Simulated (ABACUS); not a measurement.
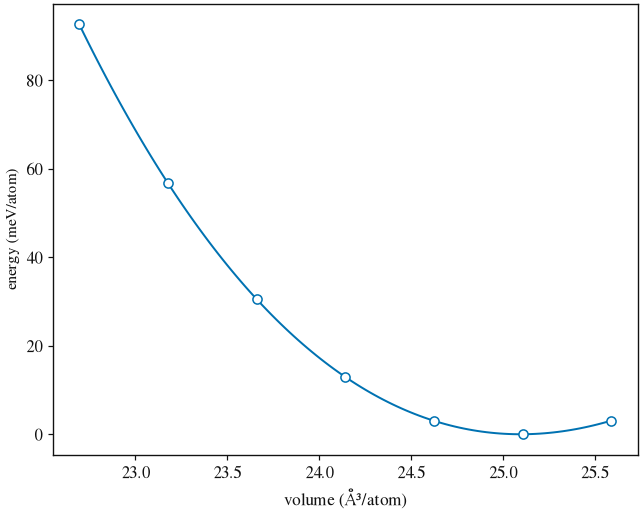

The figure shows the energy against volume.

Computed with ABACUS 3.10.1: DFT in plane waves or numerical atomic orbitals with pseudopotentials, no spin polarisation; energies at scaled volumes of the given cell, shape and fractions fixed, counted from the fit's minimum, third-order Birch-Murnaghan fit. Level: PBEsol.

> For which of these solids was it computed?
A. GaAs, F-43m (No. 216)
B. Te₂Pt, P-3m1 (No. 164)
C. PtS, P4_2/mmc (No. 131)
D. RuN, F-43m (No. 216)

B, Te₂Pt: energy from 0.00 meV/atom to 92.64 meV/atom, V0 25.1 Å³/atom, B0 106 GPa. The others give: GaAs, energy from 0.06 meV/atom to 22.43 meV/atom, V0 22.68 Å³/atom, B0 68.8 GPa; PtS, energy from 0.00 meV/atom to 52.53 meV/atom, V0 18.29 Å³/atom, B0 160 GPa; RuN, energy from 0.01 meV/atom to 91.60 meV/atom, V0 11.42 Å³/atom, B0 290 GPa.

For PtS, limits of the calculation: spin-orbit coupling left out, heavy elements; the atomic fractions, and in a volume scan the shape, are frozen while scaling, which makes layered, chain and framework solids too stiff.

For Te₂Pt, limits of the calculation: spin-orbit coupling left out, heavy elements; the atomic fractions, and in a volume scan the shape, are frozen while scaling, which makes layered, chain and framework solids too stiff.

Cost: 32 timed runs behind this (PBEsol equation of state; inputs of 2 to 4 atoms) took 5.3 s to 4 min of wall time each (median 21 s), on 4 MPI ranks of various Intel Xeon processors. Launch command: `OMP_NUM_THREADS=1 mpirun -np 4 abacus > log`. The hosts were shared, so the times are rough.
